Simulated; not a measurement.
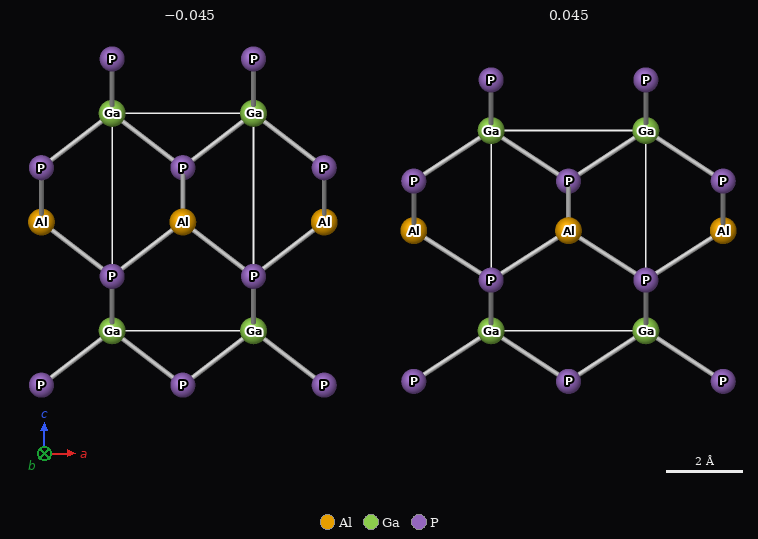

A crystal of AlGaP2 (set up in P-4m2), under biaxial strain in the a–b plane (c and atoms relaxed), with energies (extrapolated to zero smearing) counted from the relaxed crystal, which is the row at zero. The picture shows the first and the last member. Style: ball-and-stick. Shown: the cell of the calculation, along the b axis.

Computed with an electronic-structure code: DFT PBE, scalar-relativistic, plane waves, PAW. (plane-wave cutoff 420 eV; k-point mesh 8 × 8 × 6; occupations gaussian; smearing width 0.02 eV; no spin polarisation; force threshold 0.008 eV/Å)

```
strain  energy (meV/atom)  a (Å)  c (Å)  band gap (eV)
−0.045              37.95  3.721  5.722           1.15
 −0.03              16.39  3.779  5.650           1.32
−0.015                  ?      ?      ?              ?
   0.0               0.00  3.896  5.502           1.63
 0.015               3.67  3.955  5.427           1.51
  0.03              14.32  4.013  5.350           1.31
 0.045              31.29  4.071  5.269           1.12
```

**Estimate the missing row from the others, and compare with the calculation.**

A parabola through three neighbouring rows (−0.045, −0.03, 0.0) gives, with Lagrange weights, (−0.3333)(37.95) + (1.0000)(16.39) + (0.3333)(0.00) = 3.74 meV/atom. The calculation gives 3.99 meV/atom (a = 3.838 Å, c = 5.578 Å). The estimate is 0.25 meV/atom too low. For the gap a parabola through the rows −0.045, −0.03, 0.0 gives 1.48 eV, and the calculation 1.48 eV (semilocal gaps, lower than measured ones as a rule). From the first member to the last: Ga–P 2.347 → 2.433 Å, Al–P 2.346 → 2.417 Å.

The whole series:

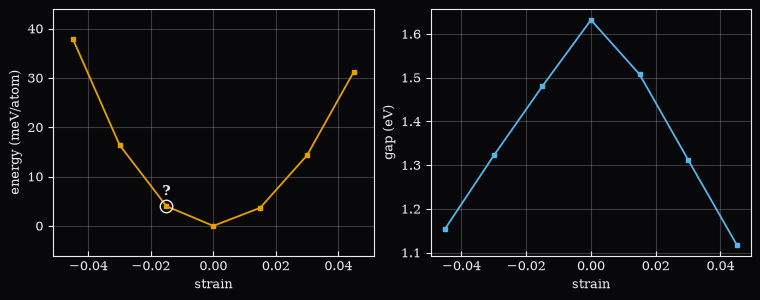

Wall-clock times with 4 atoms in the input, where recorded: PBE single point, 2.9 s on one thread of AMD EPYC 9R45 (Zen 5); PBE cell relaxation (6 runs), 31 to 50 s each on one thread of Intel Xeon Platinum 8488C (Sapphire Rapids). Launch command: `dft run input.yaml --threads 1 --pin off --max-ram 2560MiB --backend cpu --events-out ev --progress --plain --runs-dir out`. The times give a sense of scale, and aren't a controlled comparison. The hosts were shared with other jobs. The program was a development build.
